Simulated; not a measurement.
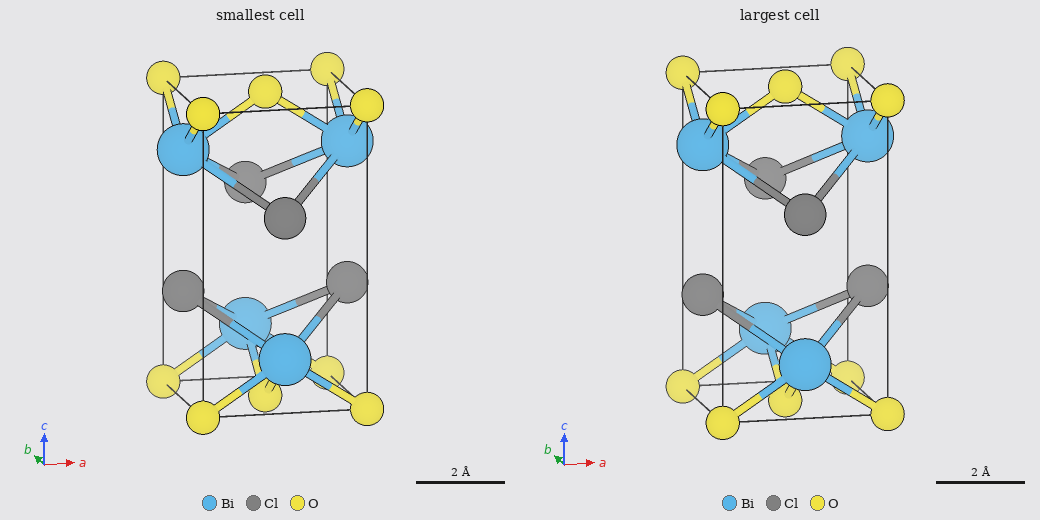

BiClO, PbFCl type, space group P4/nmm (No. 129), relaxed (cell and atoms, zero pressure) with four choices of dispersion term on top of PBEsol; the smallest and the largest of the relaxed conventional cells are drawn to one scale (sticks follow a distance rule). The start was a measured structure from the Crystallography Open Database.

Alike in all runs: unnamed code; functional PBEsol; potentials built-in PAW; cutoff 420 eV; k mesh 7 × 7 × 4 on the run's cell of 6 atoms; occupations fermi-dirac, width 0.05 eV; no spin polarisation; no spin-orbit coupling.

| level | volume (Å³/atom) | a (Å) | c (Å) | gap (eV) |
| --- | --- | --- | --- | --- |
| none | ? | ? | ? | ? |
| D3(BJ)-ATM | 17.77 | 3.863 | 7.147 | 2.60 |
| D3(BJ) | 17.68 | 3.860 | 7.121 | 2.61 |
| D4 | 17.92 | 3.867 | 7.188 | 2.58 |

> What does none give?

Volume 18.46 Å³/atom; a 3.880 Å; c 7.356 Å; gap 2.52 eV. That is the largest volume of all.

> Order the levels by the relaxed volume, smallest first.

D3(BJ) (17.68 Å³/atom), D3(BJ)-ATM (17.77 Å³/atom), D4 (17.92 Å³/atom), none (18.46 Å³/atom). Rows within a few tenths of a per cent can't be told apart.

> The deposited cell has 18.49 Å³/atom. Which level comes closest?

none, off by −0.2 %; the range runs from −4.4 to −0.2 %. The runs are static, without thermal expansion or zero-point motion.

Gaps are the least found among the computed k-points; where the band edges lie elsewhere, the true gap is smaller, at times by an eV.

Caveat: the plane-wave basis is chosen anew once the cell has moved, so the energies of steps on either side of that aren't comparable; spin-orbit coupling is left out, which shifts the gaps of compounds of heavy elements; semilocal functionals give gaps below the measured ones.

Time and hardware: 4 timed runs behind this (inputs of 6 atoms) took 21 to 33 s of wall time each, on 2 threads of Arm Neoverse V1. For example: PBEsol cell relaxation, 21 s; PBEsol+D3(BJ) cell relaxation, 29 s; PBEsol+D4 cell relaxation, 33 s. Launch command: `dft run input.yaml --threads 2 --pin off --max-ram 5632MiB --backend cpu --events-out ev --progress --plain --runs-dir out`. The times give a sense of scale, and aren't a controlled comparison. The hosts were shared, and the program was a development build.
